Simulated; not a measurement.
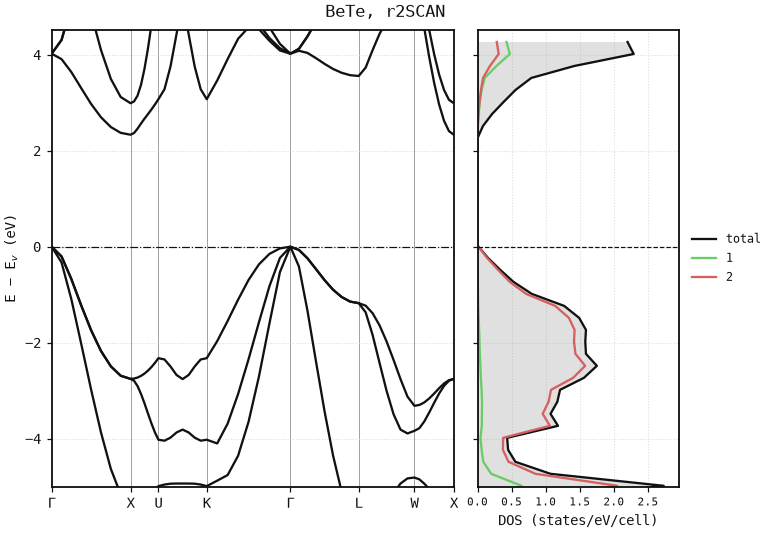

Band structure and density of states. Energies are counted from the top of the valence band. The path runs straight from each named point to the next. The partial curves are projected on Löwdin-orthogonalised atomic shells; they sum to less than the total at higher energies, where shells without a projector contribute.

System: BeTe, space group F-43m (No. 216), 2 atoms in the cell.

Level of theory: DFT with r2SCAN, PAW plane waves, no spin polarisation, 8×8×8 k mesh, 500 eV cutoff, Fermi-Dirac smearing of 0.02 eV.

### The numbered curves are projections. Which is which? The candidates: Be, Te.

1 is Be; 2 is Te.

### Is there a gap? Give its size, its kind and where the band edges lie.

The material is gapped. The gap along this path is 2.33 eV and indirect, from the valence-band top at Γ to the conduction-band bottom at X; the smallest direct gap is 4.02 eV, at Γ.

Spin-orbit coupling is left out, which matters for Te.

Cost: the run behind this (2 atoms in its input) took 22 s of wall time on one thread (processor not recorded). The program was a development build.
